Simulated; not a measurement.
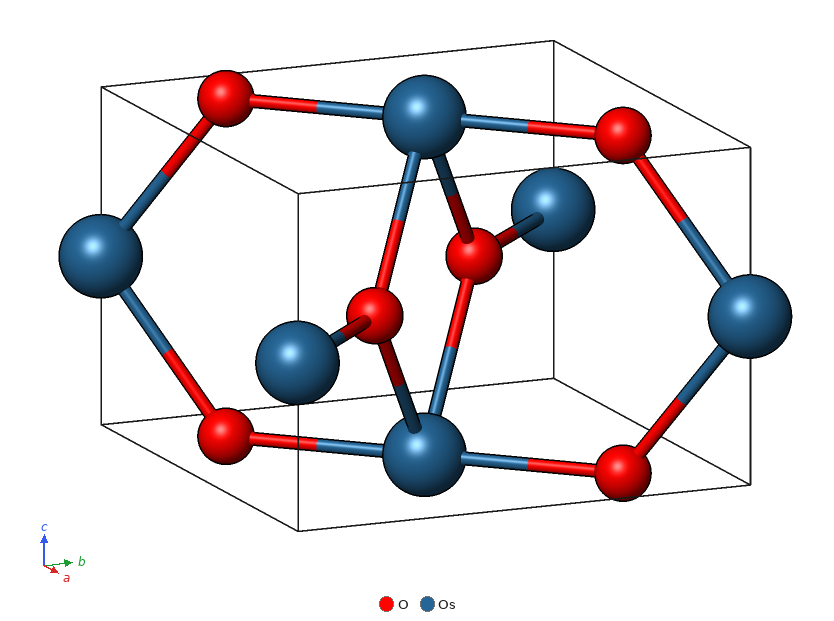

Crystal structure, ball-and-stick style, seen slightly off an axis. One unit cell is framed, with atoms on its boundary repeated. Cell: a = 4.55 Å, b = 4.55 Å, c = 3.20 Å, α = 90.00°, β = 90.00°, γ = 90.00°.

Its origin is a structure as deposited in the Crystallography Open Database. The cell was then strained or its atoms displaced on purpose. A calculation with the program used it as input.

Question: What can be read from this drawing?

Answer: The solid is OsO2. Strictly the space group is Pm (No. 6, within 0.01 Å). It is a distorted form of a primitive tetragonal structure, space group P4_2/mnm (No. 136) within 0.25 Å: rutile. In the cell are 2 Os, 4 O, which makes 2 formula units. O is linked to three Os at about 2.0 Å. The neighbours of Os are six O in a distorted octahedral arrangement at about 2.0 Å. The bonds build a three-dimensional framework.

Calculation details: DFT PBE+U, scalar-relativistic, plane waves, PAW; a cutoff energy of 420 eV, 6×6×8 k-points, Gaussian smearing of 0.05 eV, U_eff = 2.00 eV on Os d, collinear spins.

Question: Which atoms carry magnetic moments in this run, and how do they order?

Answer: The state reached is antiferromagnetic. Sizes: Os 0.7 μB; net moment 0.0 μB in the run's cell of 6 atoms.

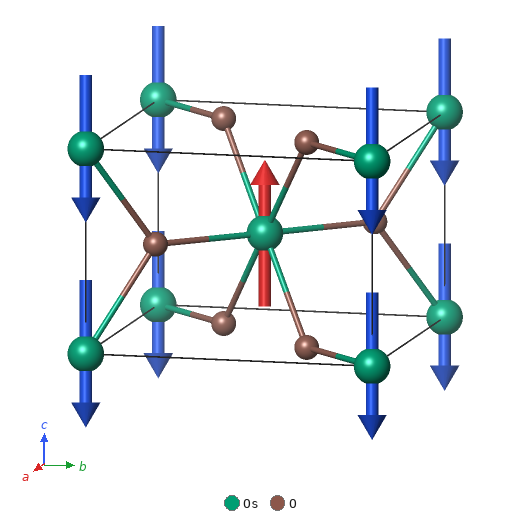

Site moments above 0.25 μB as arrows, small induced ones on non-metal atoms left out (red along the largest or up, blue against, purple across). The run's cell of 6 atoms is drawn, so axes and origin can differ from the first picture.

Question: How large a gap does the method give, if there is one?

Answer: No gap: in this calculation bands cross the Fermi level.

Question: Has the structure come to rest?

Answer: No. The largest force is 0.65 eV/Å, on Os. The pressure is 0.0 GPa, close to zero.

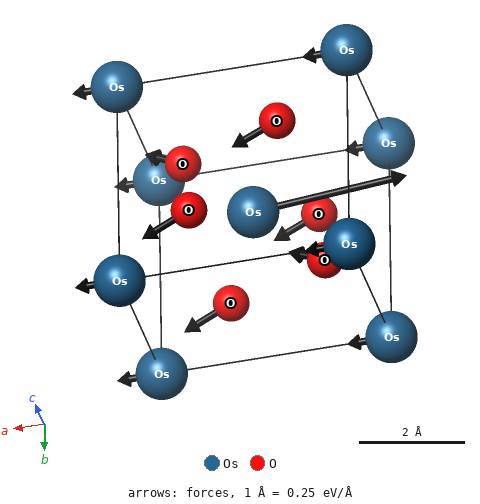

The forces as arrows. The run's cell of 6 atoms is drawn, so axes and origin can differ from the first picture.

Cost: the PBE+U single point behind this (6 atoms in its input) needed 13 s of wall time on 4 threads of Arm Neoverse V2, with a peak memory of 0.67 GiB. Command: `dft run input.yaml --threads 4 --pin off --max-ram 7168MiB --backend cpu --events-out ev --progress --plain --runs-dir out`. The host was shared, and the program was a development build.
